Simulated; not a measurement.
# TePtSe (P3m1): further runs

One crystal, TePtSe, is run at these levels: LDA; tasks: relaxation of cell and atoms.

Program: an electronic-structure code. These are calculated values, not measurements. Logs are shortened: lines on timing, memory, paths and dates and some standing lists are left out, and cuts for length are marked.

## Step 1: The crystal as given

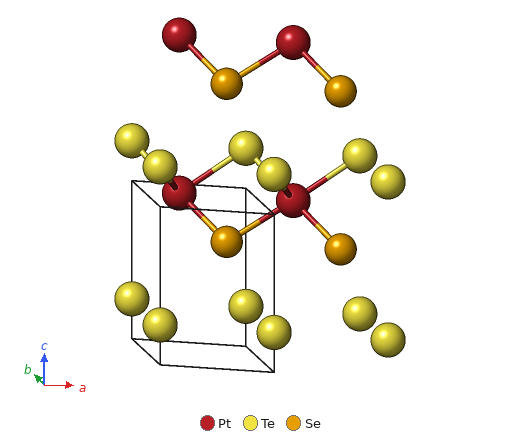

The structure, seen slightly off an axis (platinum red, tellurium yellow, selenium amber).

The cell comes from a database or a generator and needn't be the stable form of this composition.

## Step 2: Relaxation of cell and atoms, LDA

input.yaml

```yaml
crystal:
  lattice:
    - [3.9076674072, 0.0, 0.0]
    - [-1.9538337036, 3.3841392442, 0.0]
    - [0.0, 0.0, 5.34241448]
  atoms:
    - { symbol: Pt, position: [0.3333333333, 0.6666666667, 0.99248566] }
    - { symbol: Te, position: [0.0, 0.0, 0.25261467] }
    - { symbol: Se, position: [0.6666666667, 0.3333333333, 0.75489867] }
hamiltonian:
  xc: lda
  pseudopotentials: { kind: paw }
kpoints:
  mp_grid: { grid: [8, 8, 5] }
scf:
  occupations: { method: fermi_dirac, width: 0.05 }
output:
  forces: true
  stress: true
  eigenvalues: true
relax:
  f_tol: 0.01
  max_steps: 40
  cell: { stress_tol: 0.05 }
```

Potentials or basis: built-in PAW.

Launch:

```sh
dft run input.yaml --threads 2 --pin off --max-ram 5632MiB --backend cpu --events-out ev --progress --plain --runs-dir out
```

Standard output:

```text
Warning: RAYON_NUM_THREADS=2 ignored (pool sized by the plan → 2); use --threads N
Engine: dft, aarch64-unknown-linux-gnu
Pseudopotentials: kind: paw
Pseudopotential: Pt, paw, valence charge 18, recommended cutoff 420 eV (normal), Pt.paw
Pseudopotential: Te, paw, valence charge 16, recommended cutoff 420 eV (normal), Te.paw
Pseudopotential: Se, paw, valence charge 16, recommended cutoff 420 eV (normal), Se.paw
Functional definition: SPW92
  exchange = slater_x
  correlation = pw_c
Crystal: 3 atoms, lattice volume = 70.649 Å³
Basis set: ecut = 420 eV, 1397 PW (Γ)
Bands: 30, of which v1, the nominal top of the filled ones, is band 25 counted from 1 (24 counted from 0)
Symmetry: 6 space group operations
Space group: P3m1 (ITA 156), of the structure as read, at distance tolerance 4.1e-5 Å
k-points: 40 of 320 (time reversal used)
Non-local potential: Pt, projectors of the file, l = 0: 3, l = 1: 2, l = 2: 2, l = 3: 1
Non-local potential: Te, projectors of the file, l = 0: 2, l = 1: 2, l = 2: 2, l = 3: 2
Non-local potential: Se, projectors of the file, l = 0: 2, l = 1: 2, l = 2: 3, l = 3: 1
PAW form: soft (Blöchl's): semilocal exchange-correlation on the pseudo side does not see the compensation charge
PAW frozen core: Pt, regenerated for the run's functional, and the local potential with it (the file was generated under x = pbe(κ = 0.804, μ = 0.2195149727645171), c = pbe(β = 0.06672455060314922))
PAW frozen core: Te, regenerated for the run's functional, and the local potential with it (the file was generated under x = pbe(κ = 0.804, μ = 0.2195149727645171), c = pbe(β = 0.06672455060314922))
PAW frozen core: Se, regenerated for the run's functional, and the local potential with it (the file was generated under x = pbe(κ = 0.804, μ = 0.2195149727645171), c = pbe(β = 0.06672455060314922))
PAW one-centre angular grid: Pt, 590 points (default); XC on 64 Gauss nodes
PAW one-centre angular grid: Te, 590 points (default); XC on 64 Gauss nodes
PAW one-centre angular grid: Se, 590 points (default); XC on 64 Gauss nodes
Initial density: superposition of atomic densities (neutral atoms: chi_scale 0, normalization atom), corrected by the library's trained network
Initial wavefunctions: pseudopotential atomic-orbital guess
Functional: x = slater, c = lda
SCF iter   1: F=—  HF=-24456.582273 eV  |F-HF|=—  |Δ(HF+E_count)|=         —  Δρ=5.32e-3  dr2=1.06e-2  ethr=1.77e-3  ⟨swp⟩=6.3  Hψ=5133  notcnv=0
preconditioner: auto → LDOS  [metal: Δε(μ)=0.095 eV  Ē_g=9.255 eV  σ=0.050 eV  W_gap=0.41  n_scr=22 (ndim 8)  ℏωp=20.7 eV  f_vac=0.031  D(μ)=0.85/eV (n_scr^D=2)  β→1.0]
SCF iter   2: F=—  HF=-24456.580686 eV  |F-HF|=—  |Δ(HF+E_count)|=   1.59e-3  Δρ=2.23e-3  dr2=5.24e-3  ethr=2.12e-5  ⟨swp⟩=2.0  Hψ=2555  notcnv=0  defer=5
SCF iter   3: F=—  HF=-24456.578906 eV  |F-HF|=—  |Δ(HF+E_count)|=   1.78e-3  Δρ=7.34e-4  dr2=6.80e-4  ethr=1.05e-5  ⟨swp⟩=2.4  Hψ=2206  notcnv=0  defer=5
SCF iter   4: F=—  HF=-24456.578679 eV  |F-HF|=—  |Δ(HF+E_count)|=   2.27e-4  Δρ=1.19e-4  dr2=9.54e-6  ethr=1.36e-6  ⟨swp⟩=2.0  Hψ=1834  notcnv=0  defer=5
SCF iter   5: F=—  HF=-24456.578677 eV  |F-HF|=—  |Δ(HF+E_count)|=   2.06e-6  Δρ=2.58e-5  dr2=3.82e-7  ethr=1.91e-8  ⟨swp⟩=2.2  Hψ=1938  notcnv=0  defer=5
SCF iter   6: F=-24456.578677 eV  HF=-24456.578677 eV  |F-HF|=2.42e-8  |Δ(HF+E_count)|=   2.55e-9  Δρ=6.19e-6  dr2=3.66e-8  ethr=2.00e-10  ⟨swp⟩=7.3  Hψ=5818  notcnv=0
SCF 1 converged in 6 iterations: F = -24456.578677 eV  dr2 = 3.66e-8
relax step   1: F+E_penalty+E_count = -24456.57867691 eV  Δ(F+E_penalty+E_count) = +0.000e0 eV  max|allowed force component| = 2.322e-1 eV/Å  Δτ_max = 0.0000 Å  P = -4.547 GPa  Ω = 70.649 Å³  (6 SCF iters, dr2 threshold 1.00e-7 eV, accepted)
Crystal: 3 atoms, lattice volume = 63.594 Å³
Basis set: ecut = 420 eV, 1253 PW (Γ)
Initial density: handed on by an earlier stage of this run
Initial wavefunctions: those handed on with the density
iter 1 solved again at ethr=8.91e-5 eV; its pass at ethr=3.10e-3 eV (dr2=4.46e-2 eV) is discarded
SCF iter   1: F=—  HF=-24456.640454 eV  |F-HF|=—  |Δ(HF+E_count)|=         —  Δρ=7.52e-3  dr2=4.54e-2  ethr=8.91e-5  ⟨swp⟩=2.0  Hψ=6942  notcnv=0
preconditioner: auto → Kerker (q_TF=auto, 2.621 Å⁻¹)  [metal: Δε(μ)=0.030 eV  Ē_g=9.758 eV  σ=0.050 eV  W_gap=0.15  n_scr=22 (ndim 8)  ℏωp=21.8 eV  f_vac=0.010  D(μ)=1.15/eV (n_scr^D=2)]
SCF iter   2: F=—  HF=-24456.632513 eV  |F-HF|=—  |Δ(HF+E_count)|=   7.94e-3  Δρ=3.62e-3  dr2=8.36e-3  ethr=8.91e-5  ⟨swp⟩=2.0  Hψ=1446  notcnv=0
SCF iter   3: F=—  HF=-24456.631166 eV  |F-HF|=—  |Δ(HF+E_count)|=   1.35e-3  Δρ=1.27e-3  dr2=1.26e-3  ethr=1.67e-5  ⟨swp⟩=2.2  Hψ=1557  notcnv=0
SCF iter   4: F=—  HF=-24456.630951 eV  |F-HF|=—  |Δ(HF+E_count)|=   2.16e-4  Δρ=3.24e-4  dr2=1.08e-4  ethr=2.52e-6  ⟨swp⟩=2.6  Hψ=2140  notcnv=0
SCF iter   5: F=—  HF=-24456.630940 eV  |F-HF|=—  |Δ(HF+E_count)|=   1.04e-5  Δρ=1.34e-4  dr2=1.96e-5  ethr=2.16e-7  ⟨swp⟩=2.0  Hψ=2041  notcnv=0
SCF iter   6: F=—  HF=-24456.630932 eV  |F-HF|=—  |Δ(HF+E_count)|=   8.26e-6  Δρ=6.55e-5  dr2=5.41e-6  ethr=3.91e-8  ⟨swp⟩=2.0  Hψ=2041  notcnv=0
SCF iter   7: F=—  HF=-24456.630932 eV  |F-HF|=—  |Δ(HF+E_count)|=   5.51e-7  Δρ=3.38e-5  dr2=9.79e-7  ethr=1.08e-8  ⟨swp⟩=2.0  Hψ=1525  notcnv=0
SCF iter   8: F=-24456.630931 eV  HF=-24456.630931 eV  |F-HF|=2.21e-8  |Δ(HF+E_count)|=   2.01e-7  Δρ=6.09e-6  dr2=4.38e-8  ethr=6.00e-10  ⟨swp⟩=6.0  Hψ=5461  notcnv=0
[... 44 lines left out ...]
SCF 6 converged in 6 iterations: F = -24456.684757 eV  dr2 = 2.44e-8
relax step   6: F+E_penalty+E_count = -24456.68475730 eV  Δ(F+E_penalty+E_count) = -1.321e-4 eV  max|allowed force component| = 4.456e-2 eV/Å  Δτ_max = 0.0094 Å  P = -0.142 GPa  Ω = 63.999 Å³  energy of the carried Pulay correction = +1.694e-3 eV  (6 SCF iters, dr2 threshold 1.06e-7 eV, accepted)
Crystal: 3 atoms, lattice volume = 63.985 Å³
iter 1 solved again at ethr=5.47e-8 eV; its pass at ethr=3.10e-3 eV (dr2=2.73e-5 eV) is discarded
SCF iter   1: F=—  HF=-24456.684915 eV  |F-HF|=—  |Δ(HF+E_count)|=         —  Δρ=2.44e-4  dr2=3.14e-5  ethr=5.47e-8  ⟨swp⟩=3.0  Hψ=6628  notcnv=0
preconditioner: auto → Kerker (q_TF=auto, 2.618 Å⁻¹)  [metal: Δε(μ)=0.104 eV  Ē_g=9.615 eV  σ=0.050 eV  W_gap=0.48  n_scr=22 (ndim 8)  ℏωp=21.8 eV  f_vac=0.009  D(μ)=1.12/eV (n_scr^D=2)]
SCF iter   2: F=—  HF=-24456.684910 eV  |F-HF|=—  |Δ(HF+E_count)|=   5.61e-6  Δρ=1.27e-4  dr2=8.38e-6  ethr=5.47e-8  ⟨swp⟩=1.3  Hψ=1234  notcnv=0
SCF iter   3: F=—  HF=-24456.684908 eV  |F-HF|=—  |Δ(HF+E_count)|=   1.70e-6  Δρ=3.18e-5  dr2=1.31e-6  ethr=1.68e-8  ⟨swp⟩=2.0  Hψ=1959  notcnv=0
SCF iter   4: F=—  HF=-24456.684908 eV  |F-HF|=—  |Δ(HF+E_count)|=   2.33e-7  Δρ=1.39e-5  dr2=2.74e-7  ethr=2.61e-9  ⟨swp⟩=2.0  Hψ=2031  notcnv=0
SCF iter   5: F=-24456.684907 eV  HF=-24456.684908 eV  |F-HF|=5.46e-8  |Δ(HF+E_count)|=   6.00e-8  Δρ=5.56e-6  dr2=5.20e-8  ethr=2.48e-10  ⟨swp⟩=5.1  Hψ=4932  notcnv=0
SCF 7 converged in 5 iterations: F = -24456.684907 eV  dr2 = 5.20e-8
relax step   7: F+E_penalty+E_count = -24456.68490748 eV  Δ(F+E_penalty+E_count) = -1.502e-4 eV  max|allowed force component| = 8.142e-4 eV/Å  Δτ_max = 0.0034 Å  P = -0.000 GPa  Ω = 63.985 Å³  energy of the carried Pulay correction = +1.698e-3 eV  (5 SCF iters, dr2 threshold 1.24e-7 eV, accepted)
Initial wavefunctions: pseudopotential atomic-orbital guess (no wavefunctions were taken with the density)
iter 1 solved again at ethr=2.10e-7 eV; its pass at ethr=3.10e-3 eV (dr2=1.05e-4 eV) is discarded
SCF iter   1: F=—  HF=-24456.683347 eV  |F-HF|=—  |Δ(HF+E_count)|=         —  Δρ=1.55e-4  dr2=2.07e-6  ethr=2.10e-7  ⟨swp⟩=3.9  Hψ=7985  notcnv=0
preconditioner: auto → Kerker (q_TF=auto, 2.618 Å⁻¹)  [metal: Δε(μ)=0.103 eV  Ē_g=9.615 eV  σ=0.050 eV  W_gap=0.47  n_scr=22 (ndim 8)  ℏωp=21.8 eV  f_vac=0.009  D(μ)=1.12/eV (n_scr^D=2)]
SCF iter   2: F=—  HF=-24456.683350 eV  |F-HF|=—  |Δ(HF+E_count)|=   3.09e-6  Δρ=8.12e-5  dr2=6.41e-7  ethr=4.14e-9  ⟨swp⟩=2.0  Hψ=1991  notcnv=0
SCF iter   3: F=—  HF=-24456.683350 eV  |F-HF|=—  |Δ(HF+E_count)|=   1.38e-7  Δρ=2.10e-5  dr2=7.94e-8  ethr=1.28e-9  ⟨swp⟩=3.0  Hψ=2198  notcnv=0
SCF iter   4: F=—  HF=-24456.683350 eV  |F-HF|=—  |Δ(HF+E_count)|=   4.97e-9  Δρ=4.24e-6  dr2=1.10e-8  ethr=1.59e-10  ⟨swp⟩=2.0  Hψ=1572  notcnv=0
SCF iter   5: F=—  HF=-24456.683350 eV  |F-HF|=—  |Δ(HF+E_count)|=   3.10e-9  Δρ=1.38e-6  dr2=2.44e-9  ethr=2.21e-11  ⟨swp⟩=2.7  Hψ=1610  notcnv=0
SCF iter   6: F=—  HF=-24456.683350 eV  |F-HF|=—  |Δ(HF+E_count)|=  5.57e-10  Δρ=5.53e-7  dr2=3.94e-10  ethr=4.88e-12  ⟨swp⟩=2.6  Hψ=1804  notcnv=0
SCF iter   7: F=—  HF=-24456.683350 eV  |F-HF|=—  |Δ(HF+E_count)|=  9.09e-11  Δρ=2.31e-7  dr2=7.26e-11  ethr=1.00e-12  ⟨swp⟩=2.2  Hψ=1642  notcnv=0
SCF iter   8: F=-24456.683350 eV  HF=-24456.683350 eV  |F-HF|=3.64e-12  |Δ(HF+E_count)|=  2.55e-11  Δρ=4.63e-8  dr2=1.90e-12  ethr=1.00e-12  ⟨swp⟩=6.4  Hψ=5427  notcnv=0
SCF 8 converged in 8 iterations: F = -24456.683350 eV  dr2 = 1.90e-12
relax step   8: F+E_penalty+E_count = -24456.68334994 eV  Δ(F+E_penalty+E_count) = +1.558e-3 eV  max|allowed force component| = 7.192e-4 eV/Å  Δτ_max = 0.0000 Å  P = -0.003 GPa  Ω = 63.985 Å³  stress off target by 1.93e-2 GPa  SCF on the basis re-selected at this cell (its energy is not comparable with the rows above)  (8 SCF iters)
basis re-selected at this cell: Δ(F+E_penalty+E_count) = +1.558e-3 eV, ΔP = -0.003 GPa vs the last step (what re-selecting the basis moved, of the pressure what is left beyond the Pulay correction that the steps carried, after the strain that the cell walked since its last selection, with what the two solves' SCF thresholds leave and, on support functions, any second-order correction that the steps lacked; it is no measure of the basis error at this ecutwfc). This SCF's stress stands 1.93e-2 GPa from its target on what of the cell is left free (relax.cell.stress_tol is 5.00e-2 GPa) and its largest allowed force component is 7.19e-4 eV/Å (relax.f_tol is 1.00e-2 eV/Å): within both
SCF converged after 8 iterations
Free energy (F): -24456.683350 eV
Harris-Foulkes:  -24456.683350 eV  (|F-HF|=3.64e-12)
Internal energy: -24456.673791 eV  (E = F + TS)
E sigma→0 (E₀):  -24456.678570 eV
Entropy (-TS):   -0.009559 eV (-3.186 meV/atom)
Fermi energy:    14.154485 eV
--- Per-component energies (eV) ---
  E_band       = -800.899062
  E_kinetic    = 942.186660
  E_local      = -5357.293954  (includes V_loc(G=0)·N_el)
  E_nonlocal   = -686.213548
  E_hartree    = 2637.727973
  E_xc         = -489.735267
  E_vxc        = -508.591707  (∫ρ·V_xc dr)
  E_paw        = -15515.951250  (= ΣΔE_a)
  E_vpaw       = -466.441735  (= ΣTr[D̂ρ^β])
  E_aug_tail   = -0.000650  (compensation charges beyond the density's cutoff)
  E_ewald      = -5990.753649
  E_core_change = 3.359893  (= ΣΔE_core)
  E_smearing   = -0.009559  (= −TS)
  E_closure    = 0.000000  (closes the sum)
  Σ components = -24456.683350   (vs F -24456.683350, Δ=0.00e0)
--- Forces (eV/Å), atoms counted from 1 ---
  atom   1  Pt    -0.00000000     0.00000000     0.00070975
  atom   2  Te     0.00000000     0.00000000    -0.00071971
  atom   3  Se    -0.00000000    -0.00000000     0.00000834
  max |Σ_I F_I| component: 1.61e-6 eV/Å
--- Stress (GPa, compression-positive) ---
        0.004901       0.000000       0.000000
       -0.000000       0.004901       0.000000
        0.000000       0.000000      -0.019341
  P = ⅓ Tr σ = -0.0032 GPa (-0.032 kbar)
--- Band table (eV; the first three rows and the last of 40) ---
  k-point 0: bands = ["-85.2474", "-39.4076", "-39.4076", "-39.3219", "-34.5111", "-34.5111", "-34.5099", "-34.5072", "-34.5072", "-23.4398", "-23.4398", "-23.4250", "-23.4250", "-23.4197", "-1.1383", "2.5846", "7.0238", "8.0115", "8.0115", "10.2787", "10.2787", "11.5180", "13.3219", "13.3219", "15.1459", "15.1459", "15.3732", "16.6689", "18.6025", "20.6790"]
  k-point 1: bands = ["-85.2474", "-39.4076", "-39.4076", "-39.3219", "-34.5111", "-34.5111", "-34.5099", "-34.5072", "-34.5072", "-23.4398", "-23.4398", "-23.4250", "-23.4250", "-23.4196", "-0.9528", "2.0198", "7.7579", "8.0521", "8.0521", "10.2568", "10.2568", "11.5204", "12.9959", "12.9959", "14.2730", "15.6330", "15.6330", "17.2744", "19.3498", "20.4780"]
  k-point 2: bands = ["-85.2474", "-39.4076", "-39.4076", "-39.3219", "-34.5111", "-34.5111", "-34.5098", "-34.5072", "-34.5072", "-23.4398", "-23.4398", "-23.4250", "-23.4250", "-23.4195", "-0.5001", "1.1006", "8.1206", "8.1206", "9.0791", "10.2275", "10.2275", "11.4207", "12.5929", "12.5929", "12.8447", "16.4092", "16.4092", "18.4293", "19.9689", "19.9689"]
  k-point 39: bands = ["-85.2473", "-39.4121", "-39.4107", "-39.3215", "-34.5115", "-34.5110", "-34.5098", "-34.5072", "-34.5070", "-23.4383", "-23.4366", "-23.4257", "-23.4245", "-23.4161", "0.4391", "2.1367", "7.2832", "7.7510", "8.4254", "9.3693", "9.9889", "10.3058", "10.6708", "11.4377", "11.7374", "15.8763", "16.6896", "19.4725", "20.7217", "21.7191"]
--- Relaxed structure (7 steps of the walk, 7 accepted, 1 SCFs on fresh bases) ---
  F+E_penalty+E_count = -24456.68334994 eV   max|allowed force component| = 7.192e-4 eV/Å   (the final SCF, on the basis selected at the relaxed cell)
  cell:  # Å, volume = 63.9846 Å³
    - [3.889162094026955, 1.3696683185472818e-18, -1.2391408136331454e-17]
    - [-1.9445810470134774, 3.3681131728628273, 6.195704068165753e-18]
    - [-1.6941062622912418e-17, 3.3890741587508196e-32, 4.88463990010515]
  atoms:
    - { symbol: Pt, position: [0.3333333333333333, 0.6666666666666666, 0.9904152758297695] }
    - { symbol: Te, position: [9.594138556635351e-19, 6.059805363979403e-33, 0.2715772324832009] }
    - { symbol: Se, position: [0.6666666666666666, 0.3333333333333333, 0.7380064916870298] }
```

Run time: 31 s. Hardware: 2 threads of Arm Neoverse V2, shared host; peak memory 0.39 GiB.

What came out:

```yaml
Free_energy: -24456.6833 eV
Relaxed_volume: 21.33 Å³/atom
Relaxed_cell: a = 3.889 Å, b = 3.889 Å, c = 4.885 Å, α = 90.00°, β = 90.00°, γ = 120.00°
Space_group_after_relaxing_to_0.05_Å: P3m1 (No. 156)
Energy_gained_by_relaxing: 34.9 meV/atom
Ionic_steps: 8
Pressure_after_relaxing: 0.0 GPa
Band_gap_on_the_k_mesh: none (metal or under the smearing width)
```

The path:
| step | energy change (eV) | largest force (eV/Å) | volume (Å³) |
| --- | --- | --- | --- |
| 1 | 0.0000 | 0.2322 | 70.65 |
| 2 | -0.0523 | 0.5084 | 63.59 |
| 3 | -0.0993 | 0.0633 | 64.53 |
| 4 | -0.1056 | 0.0205 | 63.57 |
| 5 | -0.1059 | 0.0413 | 64.15 |
| 6 | -0.1061 | 0.0446 | 64.00 |
| 7 | -0.1062 | 0.0008 | 63.98 |
| 8 | -0.1047 | 0.0007 | 63.98 |

Final structure:
```yaml
crystal:
  lattice:
    - [3.88916, 0.00000, 0.00000]
    - [-1.94458, 3.36811, 0.00000]
    - [0.00000, 0.00000, 4.88464]
  atoms:
    - { symbol: Pt, position: [0.33333, 0.66667, 0.99042] }
    - { symbol: Te, position: [0.00000, 0.00000, 0.27158] }
    - { symbol: Se, position: [0.66667, 0.33333, 0.73801] }
```

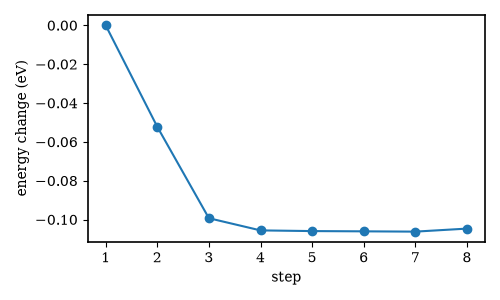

Energy along the run.

Caveat: the plane-wave basis is chosen anew once the cell has moved, so the energies of steps on either side of that aren't comparable; the PAW data sets come from PBE, with cores solved anew for the run's functional, which leaves a small shift of forces and pressure.

(Part 1 of 2 ends here.)
